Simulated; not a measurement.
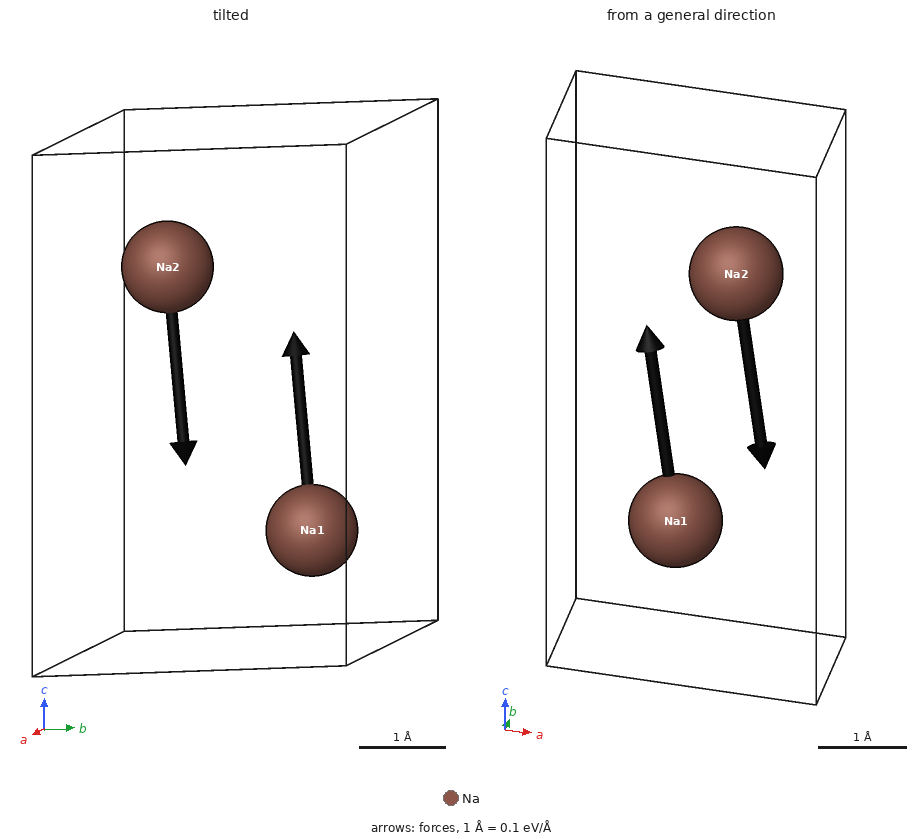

This spheres-only model is shown slightly off an axis and from a general direction. Lines trace the edges of the simulation cell. The arrows are the computed forces on the atoms.

System: Na. Results below were computed with DFT r2SCAN, scalar-relativistic, plane waves, PAW; the settings were E_cut = 500 eV, k-grid 12×12×8, Gaussian smearing of 0.15 eV, no spin polarisation.

Is this an equilibrium geometry?

Answer. No. The atoms still feel forces of up to about 0.18 eV/Å, above a usual threshold of 0.01 to 0.03 eV/Å.

Name the atom under the greatest force.

Answer. Na1 and Na2, about 0.18 eV/Å.

The structure comes from a measured structure from the Crystallography Open Database. The cell was then strained or its atoms displaced on purpose. It went into a calculation with the program.

The r2SCAN single point behind this (2 atoms in its input) needed 66 s (wall time) on one thread of Arm Neoverse V2, with a peak memory of 0.95 GiB. The host was shared, so the time is rough. The program was a development build.
